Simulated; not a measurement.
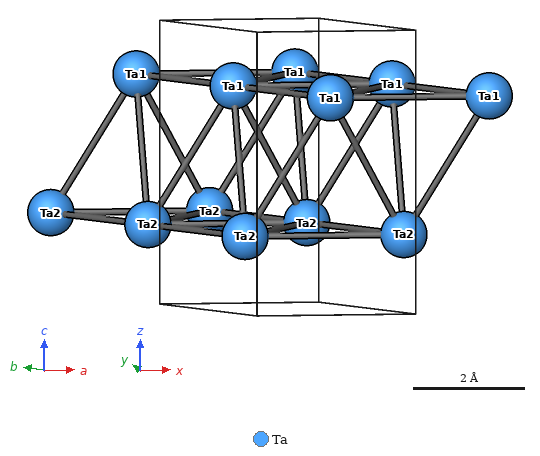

A crystal of Ta (P6_3/mmc): Ta1 (one in each cell of 2 atoms) is moved over the plane of the Cartesian directions x and z, all else fixed. The picture shows the reference cell. The picture is a ball-and-stick view of the cell of the calculation, repeated 2 × 3 × 1 with one cell outlined, seen nearly along the normal of the scanned plane.

These are results of DFT PBEsol, scalar-relativistic, plane waves, PAW, not measurements. Settings: plane-wave cutoff 420 eV; k-point mesh 18 × 18 × 10; occupations gaussian; smearing width 0.15 eV; no spin polarisation. Energies (free energies at the smearing named) are counted from the cell as listed in its source, which wasn't relaxed.

Input
```yaml
crystal:
  lattice:
    - [2.9003720726, 0.0, 0.0]
    - [-1.4501860363, 2.5117958953, 0.0]
    - [0.0, 0.0, 5.166274]
  atoms:
    - { symbol: Ta, position: [0.6666666667, 0.3333333333, 0.75] }
    - { symbol: Ta, position: [0.3333333333, 0.6666666667, 0.25] }
basis:
  ecutwfc: 420
kpoints:
  mp_grid: { grid: [18, 18, 10] }
hamiltonian:
  xc: pbesol
scf:
  occupations: { method: gaussian, width: 0.15 }
output:
  forces: true
  stress: true
  eigenvalues: true
  write_density: true
  write_potential: true
  elf: true
  volumetric_format: npy
```

Run as
```bash
dft run input.yaml --threads 1 --pin off --max-ram 2560MiB --backend cpu --events-out ev --progress --plain --runs-dir out
```

### Predict the energy profile on a grid with rows −0.450, −0.225, 0.000, 0.225, 0.450 and columns −0.450, −0.225, 0.000, 0.225, 0.450 (displacement along x (Å); displacement along z (Å)).

Rows: displacement along x (Å); columns: displacement along z (Å); values in meV/cell.

|  | −0.450 | −0.225 | 0.000 | 0.225 | 0.450 |
| --- | --- | --- | --- | --- | --- |
| −0.450 | 858 | 177 | −60 | 177 | 858 |
| −0.225 | 925 | 224 | −29 | 224 | 925 |
| 0.000 | 987 | 261 | 0 | 261 | 987 |
| 0.225 | 925 | 224 | −29 | 224 | 925 |
| 0.450 | 858 | 177 | −60 | 177 | 858 |

In pairs of (displacement along x (Å); displacement along z (Å)): the lowest computed points lie at (−0.450, 0.000), (0.450, 0.000) (−60 meV/cell), the highest at (0.000, −0.450), (0.000, 0.450) (987 meV/cell). It lies on the edge of the grid, so the true minimum may be outside the range scanned.

As a map, interpolated between the computed points (dots):

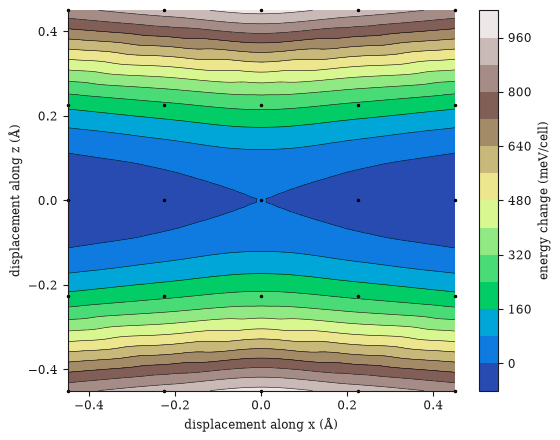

Time and hardware: 9 of the runs behind this (PBEsol single point; inputs of 2 atoms) took 6.6 to 51 s of wall time each (median 21 s), on one thread of Intel Xeon at 2.7 GHz. The hosts were shared, so the times are rough. The program was a development build.
